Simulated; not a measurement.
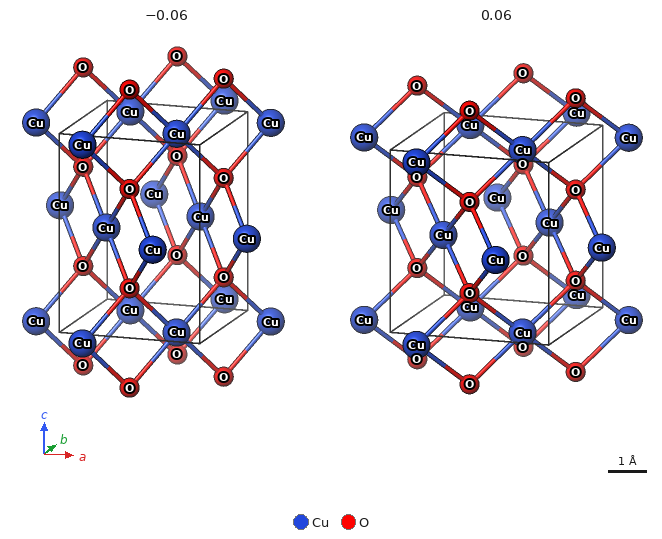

Solid CuO (set up in Cccm), under biaxial strain in the a–b plane (c relaxed, atoms fixed by symmetry), with energies (extrapolated to zero smearing) counted from the relaxed crystal, which is the row at zero. The picture shows the first and the last member. Style: ball-and-stick. Shown: the cell of the calculation, slightly off an axis.

Computed with an electronic-structure code: DFT PBE, scalar-relativistic, plane waves, PAW. Set-up: plane-wave cutoff 420 eV; k-point mesh 8 × 8 × 8; occupations gaussian; smearing width 0.1 eV; no spin polarisation; force threshold 0.008 eV/Å.

```json
{"strain": "−0.06", "energy (meV/atom)": "49.74", "a (Å)": "3.914", "b (Å)": "3.925", "c (Å)": "5.395"}
{"strain": "−0.04", "energy (meV/atom)": "21.72", "a (Å)": "3.998", "b (Å)": "4.009", "c (Å)": "5.310"}
{"strain": "−0.02", "energy (meV/atom)": "5.38", "a (Å)": "4.081", "b (Å)": "4.092", "c (Å)": "5.229"}
{"strain": "0.0", "energy (meV/atom)": "0.00", "a (Å)": "4.164", "b (Å)": "4.176", "c (Å)": "5.151"}
{"strain": "0.02", "energy (meV/atom)": "?", "a (Å)": "?", "b (Å)": "?", "c (Å)": "?"}
{"strain": "0.04", "energy (meV/atom)": "20.24", "a (Å)": "4.331", "b (Å)": "4.343", "c (Å)": "5.013"}
{"strain": "0.06", "energy (meV/atom)": "45.04", "a (Å)": "4.414", "b (Å)": "4.426", "c (Å)": "4.953"}
```

Estimate the missing row from the others, and compare with the calculation.

A parabola through three neighbouring rows (0.0, 0.04, 0.06) gives, with Lagrange weights, (0.3333)(0.00) + (1.0000)(20.24) + (−0.3333)(45.04) = 5.23 meV/atom. The calculation gives 5.09 meV/atom (a = 4.248 Å, b = 4.259 Å, c = 5.080 Å). The estimate is 0.14 meV/atom too high. From the first member to the last: Cu–O 1.934 → 1.994 Å.

The whole series:

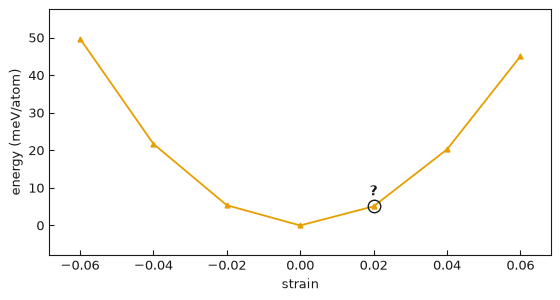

Whether another phase lies lower wasn't checked.

Wall times with 8 atoms in the input, where recorded: PBE single point, 36 s; PBE cell relaxation (6 runs), 2.8 to 4.7 min each. They ran on one thread of Arm Neoverse V1. Launch command: `dft run input.yaml --threads 1 --pin off --max-ram 2560MiB --backend cpu --events-out ev --progress --plain --runs-dir out`. The times give a sense of scale, and aren't a controlled comparison. The hosts were shared, and the program was a development build.
